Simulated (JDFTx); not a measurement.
**Br: 7 runs along one coordinate**

System: Br (4 atoms in the cell).
Method: Kohn-Sham DFT of a periodic cell, PBEsol, PseudoDojo-SR-PBEsol-0.4.1-standard, no spin polarisation (JDFTx 1.7.0 (patched build)).

The 7 runs differ only in the geometry, by an even scaling of the cell at fixed fractional positions. The structure derives from an entry of the Crystallography Open Database.

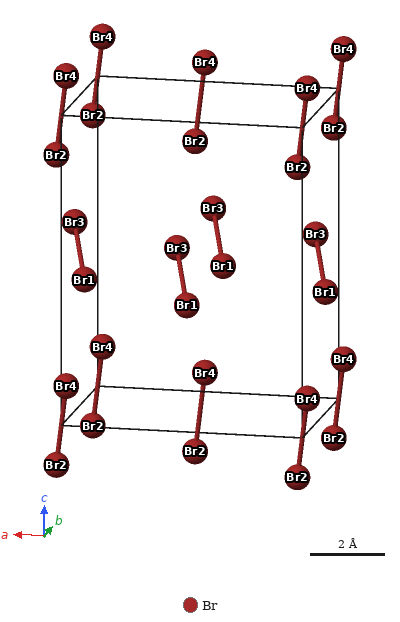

Figure 1. The structure of run 4 (ball-and-stick view of the cell 2 times as large as that of the calculation, set on its symmetry axes, seen at an oblique angle; atoms are numbered from 1 in the order of the input). An atom can appear more than once, as a periodic image.

## Input of run 4
```
lattice \
    6.3556213886     6.3556213886     0.0000000000 \
   -4.3889834107     4.3889834107     0.0000000000 \
    0.0000000000     0.0000000000    16.4449636543
coords-type Lattice
ion Br     0.3651000000     0.6349000000     0.3901000000 1
ion Br     0.1349000000     0.8651000000     0.8901000000 1
ion Br     0.6349000000     0.3651000000     0.6099000000 1
ion Br     0.8651000000     0.1349000000     0.1099000000 1

ion-species pseudo/Br.upf
elec-cutoff 23 184
elec-ex-corr gga-PBEsol
kpoint-folding 7 7 3
elec-smearing Fermi 0.0018374661
elec-n-bands 21
electronic-SCF nIterations 100 energyDiffThreshold 1e-09
electronic-minimize nIterations 30 energyDiffThreshold 1e-7
forces-output-coords Cartesian

dump-name run.$VAR
dump End Ecomponents EigStats BandEigs Kpoints Forces Stress
```

Command:
```bash
jdftx -c 1 -i Br.in -o Br.out
```

Run 3 differs from it as follows:
```diff
-    6.3556213886     6.3556213886     0.0000000000 \
-   -4.3889834107     4.3889834107     0.0000000000 \
-    0.0000000000     0.0000000000    16.4449636543
+    6.3129649262     6.3129649262     0.0000000000 \
+   -4.3595262586     4.3595262586     0.0000000000 \
+    0.0000000000     0.0000000000    16.3345914452
```

## Results, with one run withheld

```tsv
run	volume per atom (Å³)	free energy per atom, from the lowest run given (meV)	pressure (GPa)	gap on the mesh (eV)
1	31.949	13.13	2.06	2.00
2	32.629	5.92	1.32	1.93
3	33.308	?	?	?
4	33.988	0.00	0.09	1.81
5	34.668	0.68	−0.43	1.74
6	35.348	3.43	−0.89	1.69
7	36.028	8.02	−1.30	1.63
```

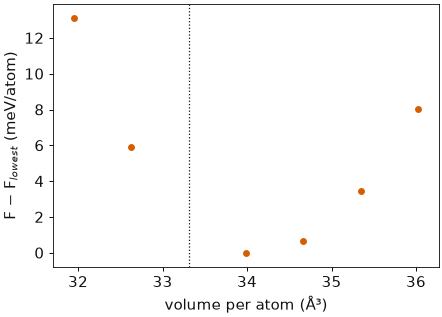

Figure 2. Free energy per atom of the runs given; the dotted line marks run 3.

Estimate the energy of run 3 from the others.

A cubic polynomial in V^(−2/3) (the Birch–Murnaghan form), fitted to the 6 runs given, misses them by under 0.01 meV per atom. With x = V^(−2/3) − 0.09519 Å⁻², it reads F = −0.028114 + 183.46 x + 7.1425e+05 x² + 3.266e+06 x³ (meV per atom). At run 3 it gives 1.66 meV per atom, and the run itself gives 1.65. The slope of the fit gives a pressure −dF/dV of 0.69 GPa there, and the run prints 0.67 GPa. The fit has its minimum at 34.119 Å³ per atom, where V d²F/dV² gives 26.9 GPa. Cell shape and fractional positions are held, so this is the stiffness under even scaling; the relaxed bulk modulus wasn't computed and can be far lower in a crystal of layers, chains or molecules like this one. The gap on the mesh goes, without turning, from 2.00 eV in run 1 to 1.63 eV in run 7; run 3 has 1.87 eV. These are gaps of this functional on this mesh, which can miss the band edges; they aren't the measured gap.

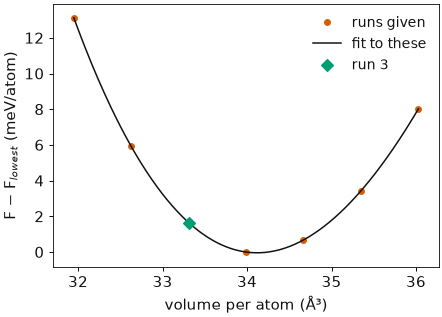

Figure 3. The fit and the withheld run.

## Some lines of the output (run 3)
```
[...]
unit cell volume = 899.106
     Etot =      -54.1825271116002511
        F =      -54.1825271117765297
	HOMO-LUMO gap: +0.068650
	Optical gap  : +0.069234 at state 0 ( [ +0.000000 +0.000000 +0.000000 ] spin 0 )
```

Cost: 7 timed runs behind this (PBEsol equation of state; inputs of 4 atoms) took 90 s to 1.8 min of wall time each (median 96 s), on one thread of Intel Xeon Platinum 8488C (Sapphire Rapids). The hosts were shared with other jobs, which can slow a run.
